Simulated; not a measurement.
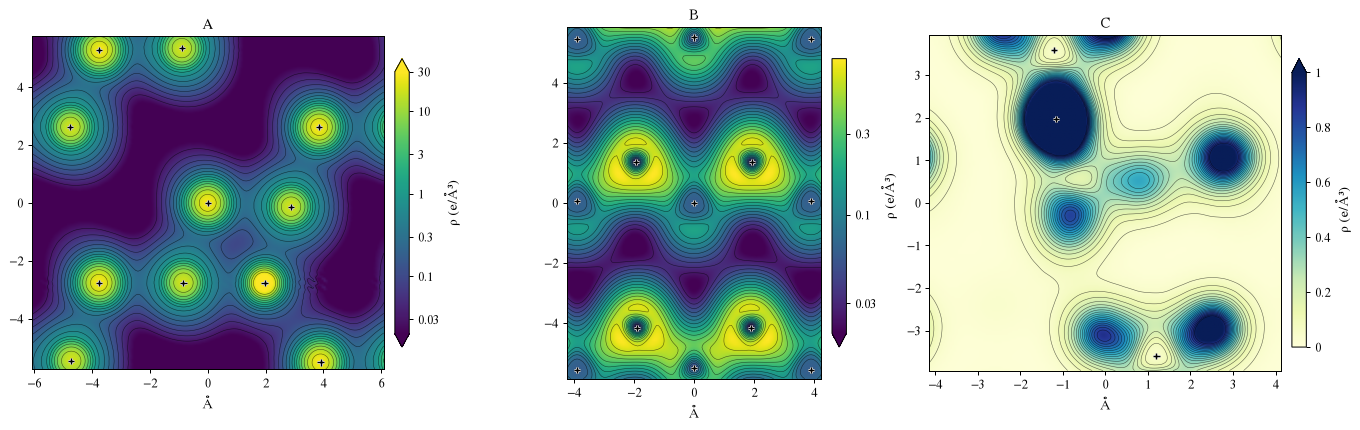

The valence pseudo-density of 3 systems, each on a plane through atoms (crosses mark nuclei in the plane).

Method: DFT PBE, scalar-relativistic, plane waves, PAW.

System 1: SiO₂, the (111) plane of the conventional cell. Space group P6₄22; a structure from a database of computed crystals, not necessarily the ambient phase.

```
Si O
1.0
     5.10538    0.00000    0.00000
    -2.55269    4.42139    0.00000
     0.00000    0.00000    5.58505
Si O
3 6
Direct
  0.00000 0.50000 0.33333
  0.50000 0.50000 0.66667
  0.50000 0.00000 0.00000
  0.58396 0.79198 0.83333
  0.79198 0.58396 0.50000
  0.79198 0.20802 0.16667
  0.41604 0.20802 0.83333
  0.20802 0.41604 0.50000
  0.20802 0.79198 0.16667
```

System 2: Cd₁₆CuTe₁₆ (cell with a defect), the (011̄) plane of the calculation cell. Spin-polarised.

```
Cd Te Cu
1.0
    -6.61926    6.61926   -6.61926
     6.61926   -6.61926   -6.61926
    -6.61926   -6.61926    6.61926
Cd Te Cu
16 16 1
Direct
  0.25085 0.75062 0.00109
  0.00094 0.75091 0.25131
  0.75586 0.75532 0.50102
  0.50072 0.50026 0.00197
  0.50096 0.75584 0.75642
  0.24589 0.50019 0.24574
  0.00289 0.50036 0.50078
  0.75103 0.25066 0.00127
  0.75583 0.50005 0.75589
  0.50098 0.24569 0.24626
  0.24629 0.24571 0.50130
  0.99867 0.99820 0.99878
  0.00086 0.25076 0.75124
  0.75116 0.00051 0.25113
  0.50079 0.00100 0.50072
  0.25086 0.00035 0.75110
  0.00285 0.50064 0.75080
  0.75099 0.50066 0.00301
  0.50096 0.50056 0.25677
  0.25076 0.25037 0.75285
  0.25764 0.50069 0.50112
  0.99895 0.24835 0.99915
  0.75282 0.25057 0.25124
  0.50099 0.00250 0.75110
  0.50095 0.25581 0.50106
  0.24902 0.99886 0.99940
  0.99937 0.99900 0.24920
  0.74410 0.74361 0.74440
  0.75105 0.00227 0.50113
  0.50092 0.75048 0.00310
  0.25064 0.75200 0.25090
  0.00276 0.75030 0.50110
  0.50096 0.49851 0.49975
```

System 3: Al₇SiP₈ (cell charge +1, with a compensating background) (cell with a defect), the (101̄) plane of the calculation cell. 

```cif
data_structure
_symmetry_space_group_name_H-M 'P 1'
_symmetry_Int_Tables_number 1
_cell_length_a 7.7886
_cell_length_b 7.7886
_cell_length_c 7.7886
_cell_angle_alpha 60.000
_cell_angle_beta 60.000
_cell_angle_gamma 60.000
_cell_volume 334.08
loop_
_atom_site_label
_atom_site_type_symbol
_atom_site_fract_x
_atom_site_fract_y
_atom_site_fract_z
_atom_site_occupancy
Si1 Si 0.00000 0.00000 0.50000 1
Al1 Al 0.99557 0.50443 0.49557 1
Al2 Al 0.50443 0.99557 0.49557 1
Al3 Al 0.50443 0.50443 0.49557 1
Al4 Al 0.99557 0.99557 0.00443 1
Al5 Al 0.99557 0.50443 0.00443 1
Al6 Al 0.50443 0.99557 0.00443 1
Al7 Al 0.50000 0.50000 0.00000 1
P1 P 0.12238 0.12238 0.13285 1
P2 P 0.12696 0.62435 0.12435 1
P3 P 0.62435 0.12696 0.12435 1
P4 P 0.62435 0.62435 0.12435 1
P5 P 0.12238 0.12238 0.62238 1
P6 P 0.12238 0.63285 0.62238 1
P7 P 0.63285 0.12238 0.62238 1
P8 P 0.62435 0.62435 0.62696 1
```

Which map belongs to which system?

Panel A is system 2, Cd₁₆CuTe₁₆: the plane holds Cd, Te and Cu. Cu–Te (2.80 Å): the density is about 0.29 e/Å³ at the midpoint, with its minimum of 0.25 e/Å³ about 1.2 Å from Cu. Panel B is system 3, Al₇SiP₈: the plane holds Si, Al and P. Si–P (2.33 Å): ρ at the midpoint is about 0.61 e/Å³. Panel C is system 1, SiO₂: the plane holds Si and O. Si–O (1.62 Å): ρ is about 1.2 e/Å³ halfway.

Wall times: PBE cell relaxation (9 atoms), 23 s on 2 threads of AMD EPYC 7B13 (Zen 3); PBE relaxation (2 runs, 16 to 33 atoms), 7.3 s to 9.9 min each on 4 threads of Arm Neoverse V1. Launch command of the longest: `dft run input.yaml --threads 4 --pin off --max-ram 10240MiB --backend cpu --events-out ev --progress --plain --runs-dir out`. The times give a sense of scale, and aren't a controlled comparison. The hosts were shared, so the times are rough. The program was a development build.
